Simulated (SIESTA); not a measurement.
System: SiO₂ (space group P6_422).

Calculation (SIESTA 5.4.2): DFT in numerical atomic orbitals with pseudopotentials, no spin polarisation; energies at scaled volumes of the given cell, shape and fractions fixed, counted from the fit's minimum, third-order Birch-Murnaghan fit. All runs: no spin polarisation.

k mesh 4×4×4; occupations Fermi–Dirac; smearing width 0.05 eV; potentials PseudoDojo 0.4 standard, converted to PSML, two zetas on semicore shells.

What does the calculation give for the pressure against volume, with one curve for each functional? The cases: PBEsol; LDA.

The fitted equilibrium volumes, smallest first, are LDA 13.626, PBEsol 14.012 Å³/atom. The fitted bulk moduli, smallest first, are PBEsol 166.2, LDA 176.0 GPa. For PBEsol, the pressure falls from 17.45 GPa at volume 12.84 Å³/atom to −5.07 GPa at 14.47 Å³/atom, and changes sign near 14.02 Å³/atom. For LDA, the pressure falls from 11.87 GPa at volume 12.84 Å³/atom to −9.41 GPa at 14.47 Å³/atom, and changes sign near 13.63 Å³/atom.

PBEsol:
```csv
volume (Å³/atom),pressure (GPa)
12.84,17.45
13.11,12.69
13.38,8.40
13.66,4.52
13.93,1.02
14.20,-2.16
14.47,-5.07
```

LDA:
```csv
volume (Å³/atom),pressure (GPa)
12.84,11.87
13.11,7.36
13.38,3.31
13.66,-0.37
13.93,-3.68
14.20,-6.69
14.47,-9.41
```

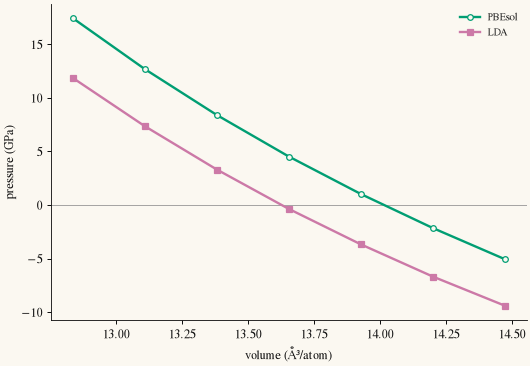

Note: mulliken charges mean little with such far-reaching orbitals; the atomic fractions, and in a volume scan the shape, are frozen while scaling, which makes layered, chain and framework solids too stiff.

Wall-clock times with 9 atoms in the input: LDA single point (7 runs), 71 to 83 s each; PBEsol single point (7 runs), 79 to 95 s each; LDA equation of state, 8.9 min; PBEsol equation of state, 10 min. They ran on one thread of Arm Neoverse V2. Each time covers all that its run computed. The hosts were shared with other jobs.
